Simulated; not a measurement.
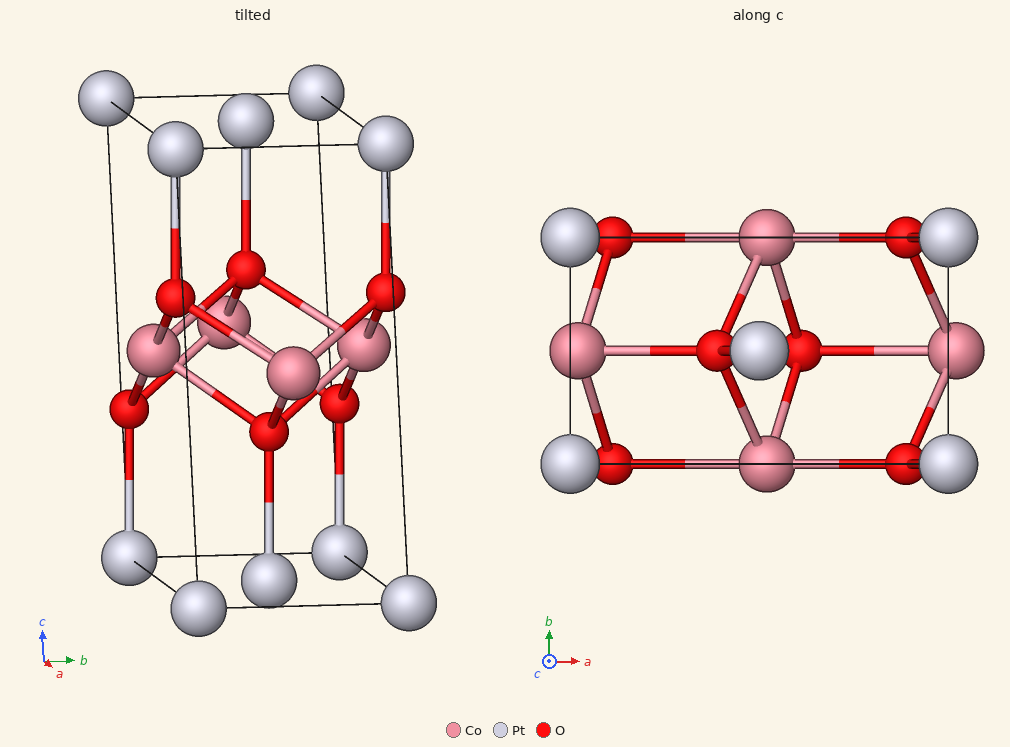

Structure drawing (ball-and-stick), viewed slightly off an axis and along the c axis. The box is the conventional unit cell; atoms on or close to its faces, edges and corners are drawn wherever they repeat.

Size of the cell: a = 4.950 Å, b = 2.858 Å, c = 6.191 Å, α = 90.00°, β = 105.46°, γ = 90.00°.

Work out the formula from the picture.

CoPtO2. The cell holds 2 Co, 2 Pt, 4 O, counting shared atoms by their share.

What lattice type does the structure have?

Base-centred monoclinic.

Name the space group.

Cm (No. 8), with Co on 2a, Pt on 2a, O on 2a and O on 2a.

What does the coordination shell of O look like?

Each O has three Co and one Pt (about 1.8 to 2.0 Å to Co, 2.0 Å to Pt).

Describe the connectivity.

The bonds build a three-dimensional framework.

Origin of the cell: a structure listed in the Materials Project. The cell was then strained or its atoms displaced on purpose. It went into a calculation with the program.

At this level of theory the cell isn't at rest (force components up to 2.0 eV/Å), so its distances can differ from those at equilibrium, the more so the softer the solid.

A run of the PBE+U single point behind this (4 atoms in its input) took 3.3 min of wall time on one thread of Intel Xeon 6975P-C (Granite Rapids), with a peak memory of 2.6 GiB. The command was `dft run input.yaml --threads 1 --pin off --max-ram 2560MiB --backend cpu --events-out ev --progress --plain --runs-dir out`. The host was shared, and the program was a development build.
